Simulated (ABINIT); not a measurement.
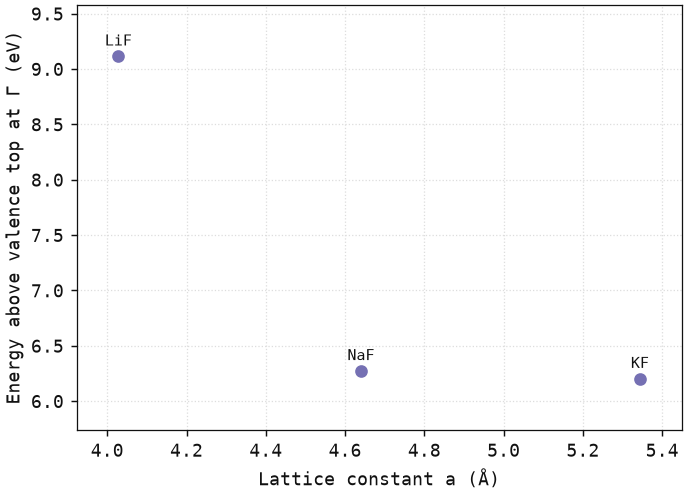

Lowest conduction level at Γ, counted from the valence-band top at Γ, for three rocksalt crystals against the lattice constant, each in its database cell. All by ABINIT with PBE, without spin-orbit coupling, no moments; potentials: PseudoDojo NC SR PBE v0.4.1 standard (LiF); JTH PAW PBE v2.0 (NaF); SG15 NC PBE v1.2 (KF).

Q: How does the value at Γ change from Li to K?

A: LiF 9.11, NaF 6.27 and KF 6.20 eV: it falls by 2.91 eV overall, and NaF and KF lie too close to rank.

| compound | a (Å) | k mesh | Γ (eV) |
| --- | --- | --- | --- |
| LiF | 4.028 | 8×8×8 | 9.11 |
| NaF | 4.640 | 10×10×10 | 6.27 |
| KF | 5.344 | 7×7×7 | 6.20 |

LDA, GGA and most meta-GGA functionals understate gaps. The cells aren't all at rest for this functional, so they lie at different pressures.

Timing: 3 timed runs behind this (PBE single point; inputs of 2 atoms) took 6 to 44 s of wall time each, on one thread of various Arm Neoverse and Intel Xeon processors. Launch command: `abinit run.abi > log 2>&1`. The hosts were shared, so the times are rough.
